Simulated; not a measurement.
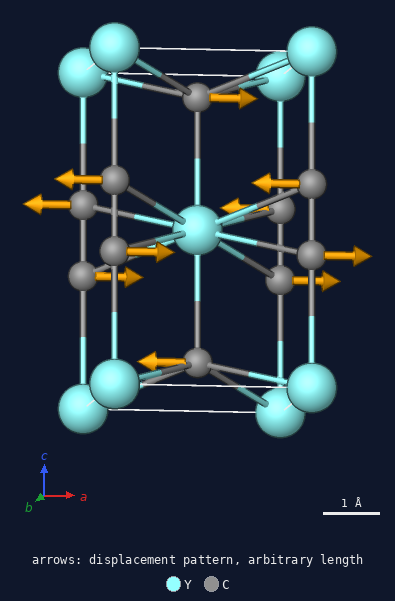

Phonons of crystalline YC2, space group I4/mmm (No. 139), at the zone centre. The optical levels lie at 338 (×2), 398, 450 (×2), 1645 cm⁻¹. One mode is drawn. Displacements are drawn as orange arrows; their common scale and sign are arbitrary. A ball-and-stick model of the conventional cell (2 times the calculation's cell), seen from a free direction. Lengths and directions refer to the drawn axes.

Method: DFT PBEsol, scalar-relativistic, plane waves, PAW. (plane-wave cutoff 420 eV; k-point mesh 16 × 16 × 16; occupations fermi dirac; smearing width 0.15 eV; no spin polarisation)

The frequencies depend somewhat on the k-mesh and the smearing.

Which of these frequencies is the drawn mode's?

Answer. The level at 450 cm⁻¹. This is the E_g mode (doubly degenerate; one member of the set is drawn), optical level 3 of 4, counted from below, Raman-active by symmetry. The Y atoms stay at rest; atoms of one kind move against one another, with no net shift of their sublattice.

A run of the PBEsol phonon calculation behind this needed 2.9 min on one thread of Arm Neoverse V1, with a peak memory of 1.2 GiB. The command was `dft run input.yaml --threads 1 --pin off --max-ram 3072MiB --backend cpu --events-out ev --progress --plain --runs-dir out`. The host was shared, so the time is rough. The program was a development build.
